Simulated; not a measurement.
SnO

Input file:

```
crystal:
  lattice:
    - [2.5, -2.86, 0.0]
    - [2.5, 2.86, 0.0]
    - [0.0, 0.0, 11.12]
  atoms:
    - { symbol: Sn, position: [0.0, 0.0, 0.0] }
    - { symbol: Sn, position: [0.0, 0.0, 0.5] }
    - { symbol: Sn, position: [0.559, 0.441, 0.254] }
    - { symbol: Sn, position: [0.441, 0.559, 0.754] }
    - { symbol: O, position: [0.93, 0.43, 0.38] }
    - { symbol: O, position: [0.07, 0.57, 0.88] }
    - { symbol: O, position: [0.57, 0.07, 0.38] }
    - { symbol: O, position: [0.43, 0.93, 0.88] }
kpoints:
  mp_grid: { grid: [5, 5, 2] }
scf:
  occupations: { method: fermi_dirac, width: 0.02 }
hamiltonian:
  xc: pbe
  pseudopotentials: { kind: paw, frozen_core: stored }
output:
  forces: true
  stress: true
  populations: true
  efg: { quadrupole_moments_barn: { Sn: -0.132, O: -0.02558 } }
  write_density: true
  write_potential: true
  elf: true
  volumetric_format: npy
relax:
  f_tol: 0.02
  max_steps: 60
```

Run with:

```sh
dft run input.yaml --threads 1 --pin off --max-ram 3072MiB --backend cpu --events-out ev --progress --plain --runs-dir out
```

The fields are those of the relaxed geometry.

Space group Cmce (the run itself found Cmc21); computed pressure about 2 GPa in this cell.

Level of theory: DFT, PBE, plane-wave PAW, default files, scalar-relativistic, frozen cores.

> What will maps of the valence pseudo-density and electron localisation function show?

Sn–O (2.24 Å): ρ is about 0.45 e/Å³ halfway; the ELF peaks at about 0.85 in the valence shell of O, 0.6 Å from its nucleus, and is about 0.20 at the midpoint: no shared electron pair shows on this line.

> Does the calculation give a band gap?

It is gapped, with a Kohn–Sham gap of 1.1 eV on the k-point mesh, an upper bound to the gap of this method.

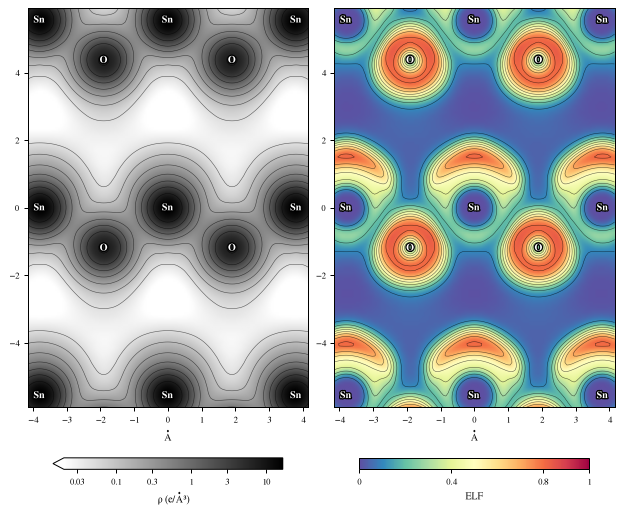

Computed valence pseudo-density and electron localisation function on the (010) plane of the calculation cell, in this order. 

The density is the valence pseudo-density of a PAW calculation; it isn't the true density close to the nuclei.

Run time: the run behind this (8 atoms in its input) took 41 s on one thread of AMD EPYC 9R14 (Zen 4), with a peak memory of 0.49 GiB. The host was shared, so the time is rough. The program was a development build.
